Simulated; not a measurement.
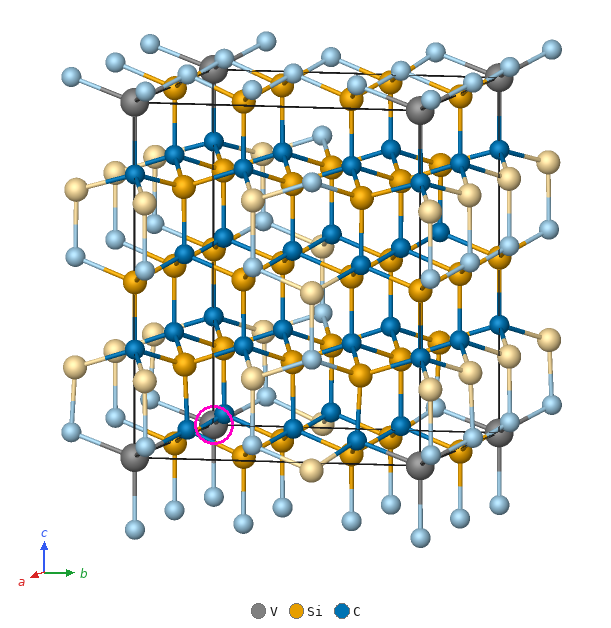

View slightly off an axis, drawn as a ball-and-stick model. The parallelepiped is the cell (the run's own, in a reduced setting). Outside the box, the atoms bonded to those within are drawn, in fainter colours.

The composition is VSi23C24.

Question: What is Si bonded to?

Answer: Each Si has four C in a tetrahedral arrangement.

Question: What is the environment of the ringed atom?

Answer: It is the only vanadium atom in the cell, bonded to four C in a tetrahedral arrangement.

Question: Does the bonding give isolated units, chains, sheets or a framework?

Answer: The bonds build a three-dimensional framework.

The model was built from a structure as deposited in the Crystallography Open Database, repeated into a supercell with a point defect put in. The atoms were relaxed in a fixed cell with DFT, PBE, plane-wave PAW, scalar-relativistic.

Cost: the run behind this (48 atoms in its input) took 6.6 min of wall time on 4 threads of Arm Neoverse V2, with a peak memory of 3 GiB. The host was shared with other jobs. The program was a development build.
